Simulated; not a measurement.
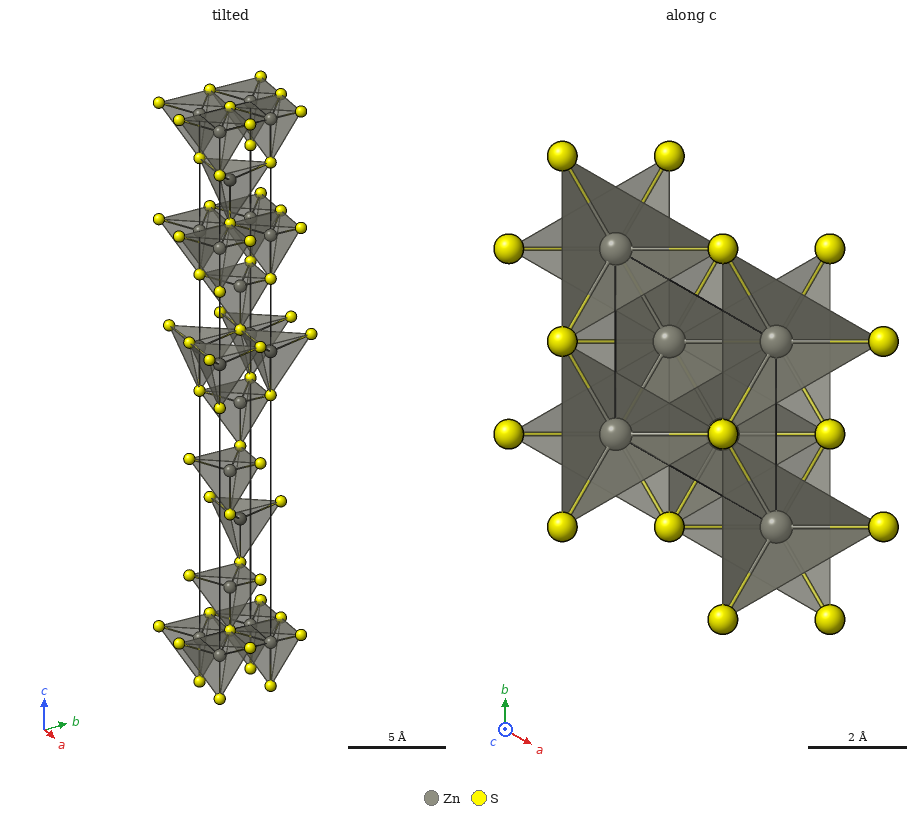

The figure gives a polyhedral picture of the atoms, viewed slightly off an axis and along the c axis. One conventional unit cell is framed, with atoms on its boundary repeated. Some atoms of the next cells are drawn as well.

ZnS, space group R3m (No. 160), a = 3.807 Å, b = 3.807 Å, c = 28.065 Å, α = 90.00°, β = 90.00°, γ = 120.00°. The cell started as a structure listed in the Materials Project. Earlier steps of the study, as a rule a relaxation of our own, may have changed the cell and positions, so they can lie some per cent off the listed ones. It went into a calculation with the program.

This one geometry was computed with an electronic-structure code (DFT, plane waves, PAW) at six levels of theory: PBE, dielectric-dependent PBE0 (fraction 1/eps_inf of PBE), r2SCAN, LDA, PBE0 and LC-wPBE. It was relaxed beforehand with r2SCAN.

Which level gives the highest pressure at this volume, and what does that say about its equilibrium volume?

Highest: PBE (2.3 GPa) and dielectric-dependent PBE0 (fraction 1/eps_inf of PBE) (1.8 GPa), which points to the largest equilibrium volume. Lowest, with the smallest volume: LDA (-4.0 GPa). Levels within 0.5 GPa of each other can't be told apart.

How does the band gap change with the level of theory?

LDA: a gap of 1.94 eV, direct; PBE: a gap of 2.19 eV, direct; r2SCAN: a gap of 2.76 eV, direct; dielectric-dependent PBE0 (fraction 1/eps_inf of PBE): a gap of 3.48 eV, direct; PBE0: a gap of 4.11 eV, direct; LC-wPBE: a gap of 8.39 eV, direct.

Collect the results in a table.

| level | cutoff (eV) | k-mesh of the run's cell | gap (eV) | pressure (GPa) |
| --- | --- | --- | --- | --- |
| PBE | 420 | 8×8×8 | 2.19 | 2.3 |
| dielectric-dependent PBE0 (fraction 1/eps_inf of PBE) | 420 | 4×4×4 | 3.48 | 1.8 |
| r2SCAN | 500 | 8×8×8 | 2.76 | 0.0 |
| LDA | 420 | 8×8×8 | 1.94 | -4.0 |
| PBE0 | 420 | 4×4×4 | 4.11 | 1.5 |
| LC-wPBE | 420 | 4×4×4 | 8.39 | -2.0 |

Gaps are taken on the k-mesh, the band path or extra points of each run.

Run times: 6 timed runs behind this (inputs of 6 atoms) needed 8.2 s to 3.5 min of wall time each (median 36 s), on 4 threads of Arm Neoverse V1. Among them: LDA single point, 8.2 s; PBE band structure, 11 s; r2SCAN single point, 18 s; LC-wPBE single point, 53 s; PBE0 single point, 1.8 min. Launch command: `dft run input.yaml --threads 4 --pin off --max-ram 5529MiB --backend cpu --events-out ev --progress --plain --runs-dir out`. This isn't a like-for-like benchmark. The hosts were shared with other jobs. The program was a development build.
